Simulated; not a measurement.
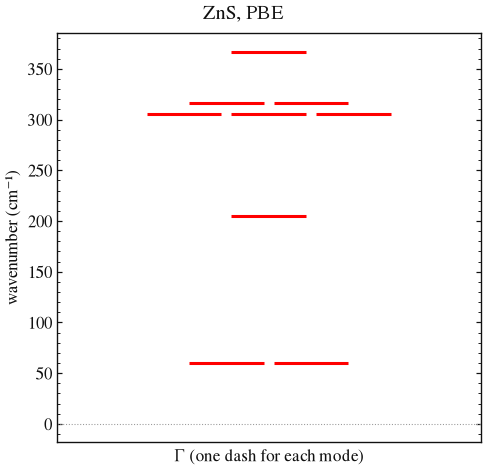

The figure shows the zone-centre optical phonon frequencies (the three acoustic modes are left out) for ZnS, space group P6_3mc (No. 186).

Starting cell:
```
CELL_PARAMETERS angstrom
3.72207 0.00000 0.00000
-1.86103 3.22341 0.00000
0.00000 0.00000 6.12542
ATOMIC_POSITIONS crystal
Zn 0.33333 0.66667 0.00587
Zn 0.66667 0.33333 0.50587
S 0.33333 0.66667 0.37913
S 0.66667 0.33333 0.87913
```

Method: harmonic phonon frequencies at the zone centre with atoms at rest in the given cell, without the long-range term of polar modes, the three translations left out, imaginary frequencies are negative; plane waves with PAW datasets, Γ-centred k mesh. Level: PBE, no spin polarisation.

```csv
setting,value
wave cutoff,420 eV
k mesh,12×12×6
occupations,fixed
pressure,8 GPa
phonon method,linear response
```

**What do the frequencies say about stability?**

No frequency is imaginary, so the structure is stable to these displacements (zone-boundary modes weren't tested here).

**What is the highest frequency?**

The highest mode lies at 366.8 cm⁻¹ (without the field of polar modes).

**List the optical modes with their degeneracies.**

60.3 (×2), 204.6, 305.7, 307.5 (×2), 316.5 (×2), 366.8 cm⁻¹.

Caveats: response not fully shown to be converged on the k mesh.

The PBE phonon run behind this took 6.6 min (wall time) on one thread of Intel Xeon Platinum 8488C (Sapphire Rapids), with a peak memory of 1.9 GiB. Launch command: `dft run input.yaml --threads 1 --pin off --max-ram 3072MiB --backend cpu --events-out ev --progress --plain --runs-dir out`. The host was shared with other jobs. The program was a development build.
